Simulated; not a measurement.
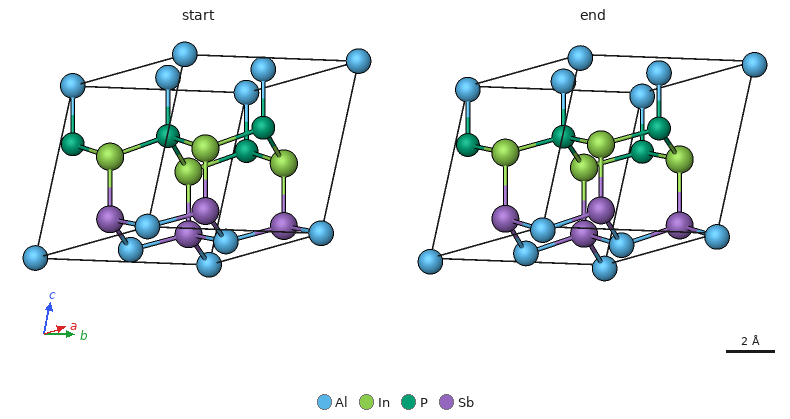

The structure of a crystal of AlInSbP (set up in R3m) before (left) and after (right) a relaxation, at one scale.

A ball-and-stick model of the cell of the calculation, seen from a free direction.

Case: 3 of 6 Sb sites taken by P, cell and atoms relaxed.

Level of theory: DFT PBEsol, scalar-relativistic, plane waves, PAW. Set-up: plane-wave cutoff 420 eV; k-point mesh 6 × 6 × 6; occupations gaussian; smearing width 0.01 eV; no spin polarisation; cell and atoms relaxed; force threshold 0.015 eV/Å; at most 60 steps.

Q: Summarise the run.

A: The run was cut off at its time limit before it had confirmed the relaxation, so the last structure need not be the relaxed one. After 2 geometry steps the energy has fallen by 0.774 eV per cell of the calculation. The largest force component goes from 1.6 to 0.17 eV/Å. Pressure: 0.59 GPa at the start and −0.19 GPa at the end. The largest moves relative to the cell, 0.17 Å, are those of In atoms. By element the largest moves are In 0.17 Å, Al 0.16 Å, P 0.03 Å, Sb 0.02 Å. The volume changes by +0.6 %, with a = b 7.351 → 7.375 Å (+0.3 %), c 7.356 → 7.354 Å (0.0 %). Near-neighbour distances that change, for instance: In–Sb 2.684 → 2.832 Å, Al–P 2.506 → 2.376 Å, Al–Sb 2.566 → 2.632 Å, In–P 2.641 → 2.580 Å. Among the angles between lasting bonds that change: In–P–In 106.9° → 111.2°, P–In–P 106.9° → 111.2°, P–In–Sb 111.9° → 107.7°. The space group stays R3m (No. 160).

Timing: the PBEsol cell relaxation behind this (12 atoms in its input) was stopped at its time limit after 2.5 min of wall time on 2 threads of Intel Xeon Platinum 8488C (Sapphire Rapids), with a peak memory of 1.3 GiB. Command: `dft run input.yaml --threads 2 --pin off --max-ram 5120MiB --backend cpu --events-out ev --progress --plain --runs-dir out`. The host was shared, so the time is rough. The program was a development build.
